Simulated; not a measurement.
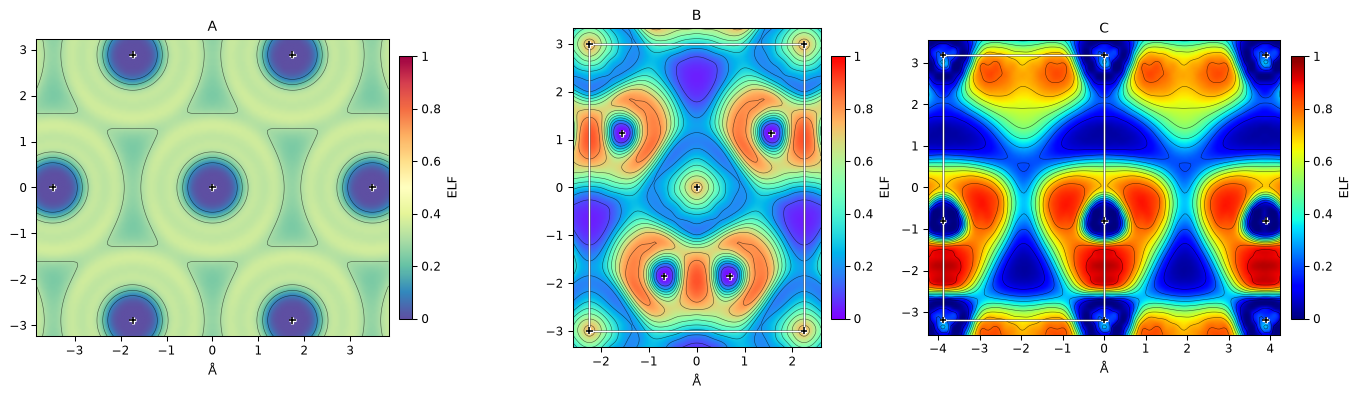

The electron localisation function of 3 systems, each on a plane through atoms (crosses mark nuclei in the plane).

These are results of an electronic-structure code, DFT PBE, scalar-relativistic, plane waves, PAW, not measurements.

System 1: AlP, the (100) plane of the conventional cell. Space group P6₃mc; a cell that goes back to a database of computed crystals (as listed there, or changed since), not necessarily the ambient phase.

```yaml
crystal:
  lattice:
    - [3.88762, 0.00000, 0.00000]
    - [-1.94381, 3.36678, 0.00000]
    - [0.00000, 0.00000, 6.38084]
  atoms:
    - { symbol: Al, position: [0.33333, 0.66667, 0.00005] }
    - { symbol: Al, position: [0.66667, 0.33333, 0.50005] }
    - { symbol: P, position: [0.33333, 0.66667, 0.37495] }
    - { symbol: P, position: [0.66667, 0.33333, 0.87495] }
```

System 2: YNiC2, the (100) plane of the conventional cell. Space group Amm2; a cell that goes back to a database of computed crystals (as listed there, or changed since), not necessarily the ambient phase; computed pressure about 2 GPa in this cell; computed without spin polarisation.

System 3: Sn, the (101) plane of the conventional cell. Space group I4/mmm.

**Match each panel to its system.**

Panel A is system 3, Sn: the plane holds Sn. Sn–Sn (3.38 Å): the ELF is about 0.30 at the midpoint. Panel B is system 2, YNiC2: the plane holds Ni and C. C–C (1.37 Å): the ELF peaks at about 0.90 between the atoms. Panel C is system 1, AlP: the plane holds Al and P. Al–P (2.39 Å): the ELF peaks at about 0.95 between the atoms (a shared electron pair).

Wall-clock times: PBE cell relaxation (2 runs), 10 to 95 s each on 1 to 2 threads; PBE relaxation (4 atoms), 2 min on one thread. They ran on Arm Neoverse V1 or Arm Neoverse V2. Launch command of the longest: `dft run input.yaml --threads 1 --pin off --max-ram 2560MiB --backend cpu --events-out ev --progress --plain --runs-dir out`. Each time covers all that its run computed. The hosts were shared, so the times are rough. The program was a development build.
